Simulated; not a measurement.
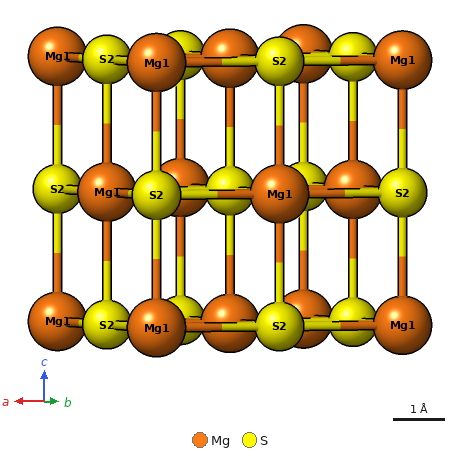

This is a symmetric starting cell of MgS. The picture is a ball-and-stick view of the conventional cell (4 times the calculation's cell), seen from a free direction. Lengths and directions refer to the drawn axes.

Method: DFT LDA, scalar-relativistic, plane waves, PAW. Set-up: plane-wave cutoff 420 eV; k-point mesh 8 × 8 × 8; occupations gaussian; smearing width 0.02 eV; no spin polarisation.

Change: All lengths are scaled by −3.7 % (volume −10.8 %), the atoms keeping their fractional coordinates. No relaxation follows. The starting cell wasn't computed here and needn't be at equilibrium, so the pressure needn't be due to the change alone.

### What is the effect?

Among the bonded contacts that change: Mg–S 2.602 → 2.504 Å. The space group stays Fm-3m (No. 225). The pressure is 6.9 GPa (not all of it need come from the change, since the unchanged cell can be under pressure at this level too). All forces vanish by symmetry.

Drawn alike, the variant:

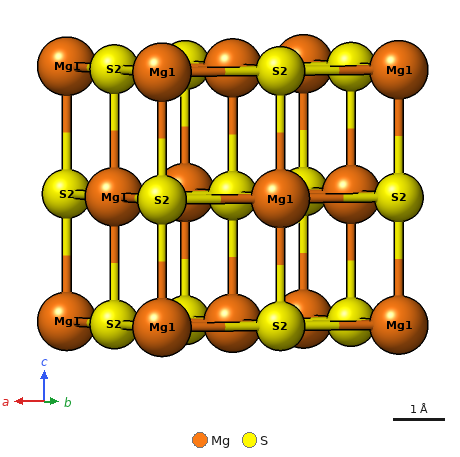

The LDA single point behind this (2 atoms in its input) needed 0.76 s (wall time) on one thread (processor not recorded). The program was a development build.
